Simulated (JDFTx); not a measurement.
## In: 7 runs along one coordinate

System: In (Im-3m, 1 atom in the cell).
Method: Kohn-Sham DFT of a periodic cell, PBE, PseudoDojo-SR-PBE-0.5-standard, no spin polarisation (JDFTx 1.7.0 (patched build)).

The 7 runs differ only in the geometry, by an even scaling of the cell at fixed fractional positions. The structure derives from a Materials Project entry.

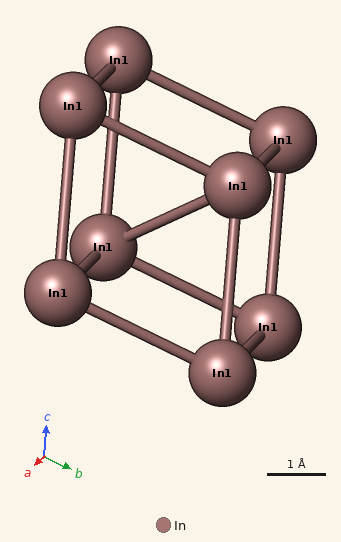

Figure 1. The structure of run 4 (ball-and-stick view of the cell of the calculation, seen slightly off an axis; atoms are numbered from 1 in the order of the input).

### Input of run 4
```
lattice \
   -3.5574571263     3.5574571263     3.5574571263 \
    3.5574571263    -3.5574571263     3.5574571263 \
    3.5574571263     3.5574571263    -3.5574571263
coords-type Lattice
ion In     0.0000000000     0.0000000000     0.0000000000 1

ion-species pseudo/In.upf
elec-cutoff 35
elec-ex-corr gga-PBE
kpoint-folding 10 10 10
elec-smearing Fermi 0.0018374661
elec-n-bands 12
electronic-SCF nIterations 100 energyDiffThreshold 1e-08
electronic-minimize nIterations 30 energyDiffThreshold 1e-7
forces-output-coords Cartesian

dump-name run.$VAR
dump End Ecomponents EigStats BandEigs Kpoints Forces Stress ElecDensity Dtot KEdensity
```

Command:
```bash
jdftx -c 1 -i In.in -o In.out
```

Run 5 differs from it as follows:
```diff
-   -3.5574571263     3.5574571263     3.5574571263 \
-    3.5574571263    -3.5574571263     3.5574571263 \
-    3.5574571263     3.5574571263    -3.5574571263
+   -3.5810171316     3.5810171316     3.5810171316 \
+    3.5810171316    -3.5810171316     3.5810171316 \
+    3.5810171316     3.5810171316    -3.5810171316
```

### Results, with one run withheld

```csv
run,volume per atom (Å³),"free energy per atom, from the lowest run given (meV)",pressure (GPa)
1,25.085,33.14,4.37
2,25.618,20.41,3.27
3,26.152,11.10,2.32
4,26.686,4.80,1.46
5,27.220,?,?
6,27.753,0.00,0.01
7,28.287,0.99,−0.62
```

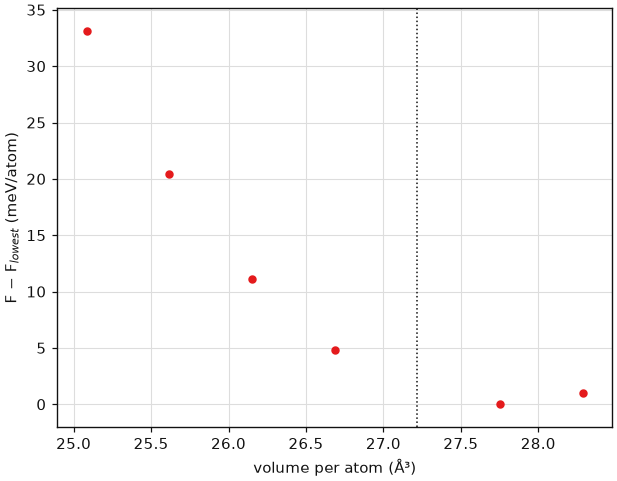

Figure 2. Free energy per atom of the runs given; the dotted line marks run 5.

What should run 5 give?

A cubic polynomial in V^(−2/3) (the Birch–Murnaghan form), fitted to the 6 runs given, misses them by at most 0.02 meV per atom. With x = V^(−2/3) − 0.11234 Å⁻², it reads F = 6.041 + 3687.9 x + 5.7131e+05 x² + 2.2395e+06 x³ (meV per atom). At run 5 it gives 1.19 meV per atom, and the run itself gives 1.19. The slope of the fit gives a pressure −dF/dV of 0.70 GPa there, and the run prints 0.70 GPa. The fit has its minimum at 27.770 Å³ per atom, where V d²F/dV² gives 33.5 GPa: the bulk modulus at this level, since symmetry fixes the shape and the positions.

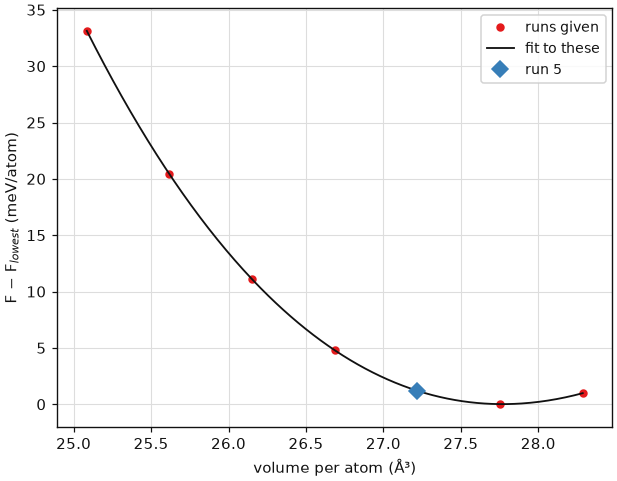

Figure 3. The fit and the withheld run.

### Some lines of the output (run 5)
```
[...]
unit cell volume = 183.687
     Etot =      -56.6653141831941483
        F =      -56.6655129838524019
	HOMO-LUMO gap: +0.001403
	Optical gap  : +0.035815 at state 13 ( [ +0.000000 +0.300000 +0.300000 ] spin 0 )
```

Time and hardware: 7 timed runs behind this (PBE equation of state) took 61 to 67 s of wall time each (median 64 s), on one thread of Arm Neoverse N1. The hosts were shared with other jobs, which can slow a run.
